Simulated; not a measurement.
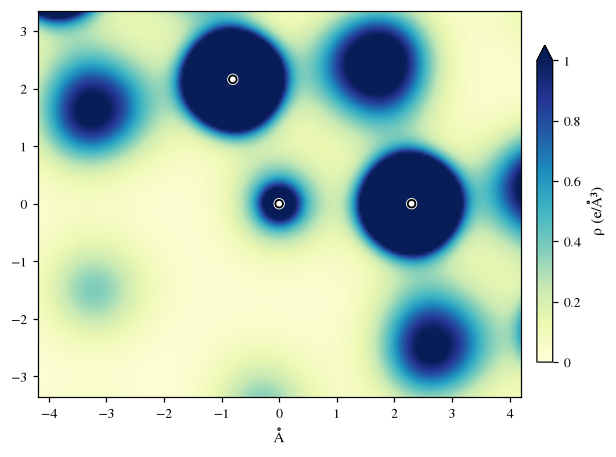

A point defect in ZrS2, in a 54-site supercell (relaxed): valence pseudo-density, on a plane through the defect site (centre) and two of its neighbours; periodic copies of the defect may show near the edges. Circles mark nuclei.

Host space group P-3m1; k mesh 3×3×1, Gaussian smearing of 0.05 eV; spin-polarised. The host cell comes from a database of computed structures, not from a measurement. The defect started at one place with small seeded moments; other sites and spin states weren't tried.

The calculation used an electronic-structure code, DFT PBE, scalar-relativistic, plane waves, PAW.

Which defect is it: H on a sulfur site, a zirconium vacancy or a sulfur vacancy?

Answer. H on a sulfur site: the site holds an atom whose density differs from that of its host twins. Counted by group (filled d shells left out), the cell holds 5 valence electrons fewer than the perfect one, and no moment. The electron count is odd, yet no moment remains: both spins share partly filled bands (by smearing, or filled at some k-points only), which isn't shown to be the ground state.

Timing: 3 timed runs behind this (inputs of 54 atoms) needed 9.1 s to 9.8 min of wall time each, on 8 threads of Arm Neoverse V2. Launch command: `dft run input.yaml --threads 8 --pin off --max-ram 16384MiB --backend cpu --events-out ev --progress --plain --runs-dir out`. The machines were shared, so the times are rough. The program was a development build.
